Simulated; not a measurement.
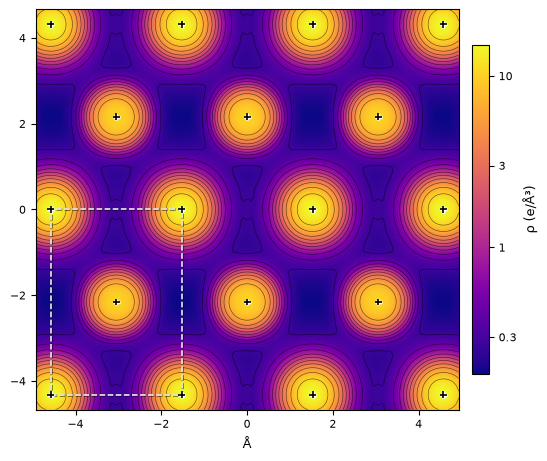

The valence pseudo-density on a plane through atoms (crosses mark nuclei in the plane).

Level of theory: Kohn-Sham DFT of a periodic cell, HSE06, built-in PAW.

Candidates:
A. TiRh, a = 3.05 Å, b = 3.05 Å, c = 3.05 Å, α = 90.00°, β = 90.00°, γ = 90.00°. Space group Pm-3m; a cell that goes back to a database of computed crystals (as listed there, or changed since), not necessarily the ambient phase; computed pressure about 7 GPa in this cell.
B. Cu, a = 2.48 Å, b = 8.11 Å, c = 2.52 Å, α = 90.00°, β = 90.00°, γ = 90.00°. Space group Cmcm; a cell that goes back to a database of computed crystals (as listed there, or changed since), not necessarily the ambient phase.
C. AlRu, a = 2.93 Å, b = 2.93 Å, c = 2.93 Å, α = 90.00°, β = 90.00°, γ = 90.00°. Space group Pm-3m; computed pressure about 10 GPa in this cell.

Which candidate gave the map?

Candidate A: TiRh on the (011) plane of the conventional cell, which holds Rh and Ti. Ti–Rh (2.64 Å): ρ at the midpoint is about 0.34 e/Å³.

Time and hardware: 3 timed runs behind this (HSE06 single point; inputs of 2 atoms) took 25 to 38 s of wall time each, on one NVIDIA H100 GPU, with 2 threads of AMD EPYC 7R13 (Zen 3). The hosts were shared, so the times are rough. The program was a development build.
